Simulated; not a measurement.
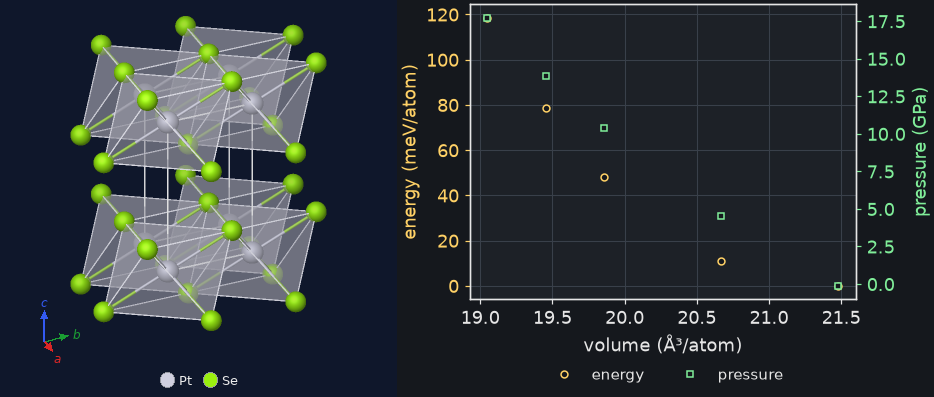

The plot gives the computed energy and pressure against volume for PtSe₂, space group P-3m1 (No. 164). The conventional cell is drawn beside the plot.

Starting cell:
```
CELL_PARAMETERS angstrom
3.72400 0.00000 0.00000
-1.86200 3.22508 0.00000
0.00000 0.00000 5.06200
ATOMIC_POSITIONS crystal
Pt 0.00000 0.00000 0.00000
Se 0.66667 0.33333 0.75000
Se 0.33333 0.66667 0.25000
```

Method: all-electron LAPW DFT, no spin polarisation; energies at scaled volumes of the given cell, shape and fractions fixed, counted from the fit's minimum, third-order Birch-Murnaghan fit. Level: PBE.

k mesh 8×8×5; occupations Fermi–Dirac; smearing width 0.05 eV; potentials all electron LAPW, scalar relativistic; program settings basis error eV/atom 0.001.

The points at volume 20.27 Å³/atom and 21.08 Å³/atom are left out of the plot. What values does the calculation give there?

```tsv
volume (Å³/atom)	energy (meV/atom)	pressure (GPa)
20.27	26	7.32
21.08	2	2.09
```

Limits of the calculation: the fit and the printed pressures may not fully agree, or the minimum may lie near the end of the range; spin-orbit coupling left out, heavy elements; the atomic fractions, and in a volume scan the shape, are frozen while scaling, which makes layered, chain and framework solids too stiff.

Cost: the PBE equation of state behind this (3 atoms in its input) took 4.2 min on 2 threads of Intel Xeon at 2.5 GHz (Skylake/Cascade Lake). The host was shared, and the program was a development build.
